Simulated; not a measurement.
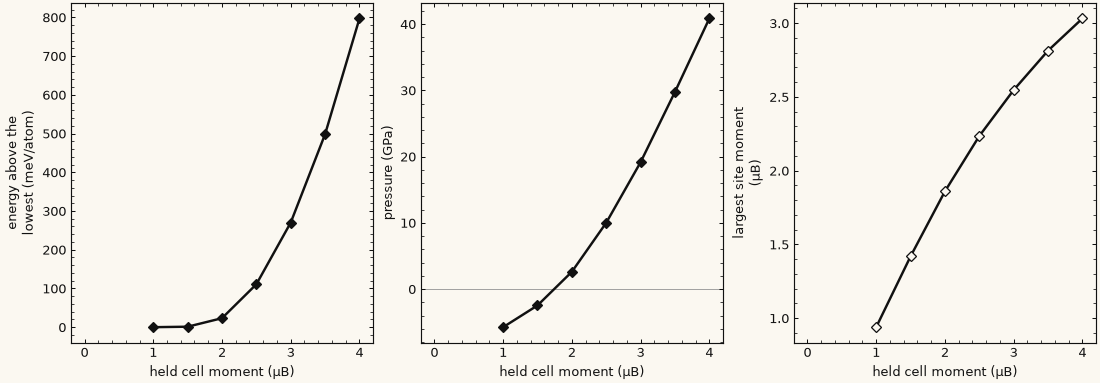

The figure shows the energy above the lowest, pressure and largest site moment against held cell moment for CrB₂, space group P6/mmm (No. 191).

Cell as given: a = 2.970 Å, b = 2.970 Å, c = 3.070 Å, α = 90.00°, β = 90.00°, γ = 120.00°; 3 atoms.

Computed with an electronic-structure code: fixed-spin-moment curve at fixed atoms: the total collinear moment of the cell is held, energies count from the lowest point of the curve, pressure is positive in compression; plane-wave DFT of a periodic cell. Level: PBE, collinear spin.

- cell charge: 0 e
- exact exchange fraction: 0
- potentials: PAW default
- wave cutoff: 420 eV
- k mesh: 18x18x14
- k shift: none
- occupation rule: Gaussian
- occupation width: 0.1 eV

The points at held cell moment 0.0 μB and 0.5 μB are left out of the plot. What values does the calculation give there?

```json
{"held cell moment (μB)": "0.0", "energy above the lowest (meV/atom)": "25", "pressure (GPa)": "-8.8", "largest site moment (μB)": "0.000"}
{"held cell moment (μB)": "0.5", "energy above the lowest (meV/atom)": "11", "pressure (GPa)": "-7.6", "largest site moment (μB)": "0.464"}
```

Caveats: one run started without moments.

Time and hardware: 9 timed runs behind this (PBE single point; inputs of 3 atoms) needed 8.5 to 23 s of wall time each (median 17 s), on one thread of Arm Neoverse V1. Launch command: `dft run input.yaml --threads 1 --pin off --max-ram 2560MiB --backend cpu --events-out ev --progress --plain --runs-dir out`. The hosts were shared, and the program was a development build.
